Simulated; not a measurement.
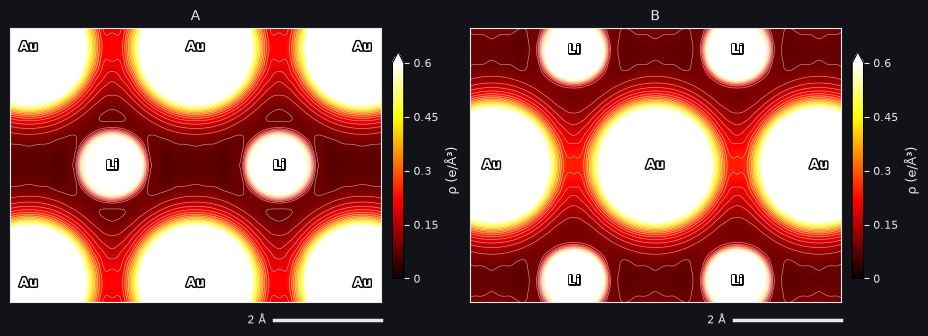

LiAu. The valence pseudo-density of two cells that differ in size, on the (110) plane of each (indices in the axes of the calculation cell), at one length scale and on one colour scale; one has 14.4 and the other 15.3 Å³ an atom.

Theory: Kohn-Sham DFT of a periodic cell, PBE, built-in PAW.

The density is the valence pseudo-density of a PAW calculation; it isn't the true density close to the nuclei.

Q: Which is the denser cell? Describe the effect of the change.

A: Panel B is the smaller cell, by 6 % in volume. From the larger cell to the smaller, Li–Au goes from 2.71 to 2.65 Å, and the density at its midpoint from 0.23 to 0.25 e/Å³; the pressure goes from 0.2 to 4.2 GPa.

Cost: of two timed runs behind this (PBE single point; inputs of 2 atoms), the shorter took 1.4 s of wall time and the longer 1.6 s, on 2 threads of Intel Xeon at 2.7 GHz. The hosts were shared, and the program was a development build.
